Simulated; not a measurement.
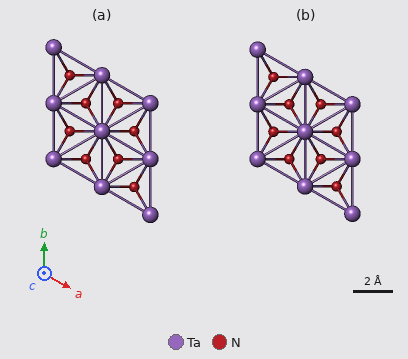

The structure of crystalline TaN (set up in P6_3/mmc) before (left) and after (right) a relaxation, at one scale.

Style: ball-and-stick. Shown: the cell of the calculation, repeated 2 × 2 × 1 with one cell outlined, along the c axis.

The run lets cell and atoms move.

The calculation used an electronic-structure code, Kohn-Sham DFT of a periodic cell, LDA, built-in PAW.

Input
```yaml
crystal:
  lattice:
    - [2.9217699809, 0.0, 0.0]
    - [-1.4608849905, 2.5303270275, 0.0]
    - [0.0, 0.0, 5.916515]
  atoms:
    - { symbol: Ta, position: [0.0, 0.0, 0.5] }
    - { symbol: Ta, position: [0.0, 0.0, 0.0] }
    - { symbol: "N", position: [0.3333333333, 0.6666666667, 0.25] }
    - { symbol: "N", position: [0.6666666667, 0.3333333333, 0.75] }
hamiltonian:
  xc: lda
  pseudopotentials: { kind: paw }
kpoints:
  mp_grid: { grid: [7, 7, 4] }
scf:
  occupations: { method: fermi_dirac, width: 0.05 }
output:
  forces: true
  stress: true
  eigenvalues: true
relax:
  f_tol: 0.01
  max_steps: 40
  cell: { stress_tol: 0.05, p_target: 2.0 }
```

Run as
```bash
dft run input.yaml --threads 2 --pin off --max-ram 5632MiB --backend cpu --events-out ev --progress --plain --runs-dir out
```

Describe what moved and what it gained.

Answer. No atom moves by more than 0.005 Å relative to the cell. Cell: a = b 2.922 → 2.863 Å (−2.0 %), c 5.917 → 5.823 Å (−1.6 %). Volume −5.5 %. Among the contacts that change: Ta–Ta 2.922 → 2.863 Å, Ta–Ta 2.958 → 2.911 Å, N–Ta 2.244 → 2.203 Å. The space group stays P6_3/mmc (No. 194). Over 4 accepted moves (7 points after the start) the energy falls by 0.119 eV per cell of the calculation. With the target pressure of 2 GPa, the enthalpy E + pV changes by −0.149 eV per cell of the calculation. All forces vanish by symmetry, so only the cell relaxes. The pressure goes from −16.94 to 2.00 GPa. The line search rejected the trial step at point 1 of the run, counted from 0. The SCF was repeated twice at an unchanged geometry on a basis and grid sized afresh for the cell, which shifted the energy by 6.7 meV per cell of the calculation at most.

Timing: the LDA cell relaxation behind this (4 atoms in its input) took 5.1 s of wall time on 2 threads of Arm Neoverse V2, with a peak memory of 0.31 GiB. The host was shared, and the program was a development build.
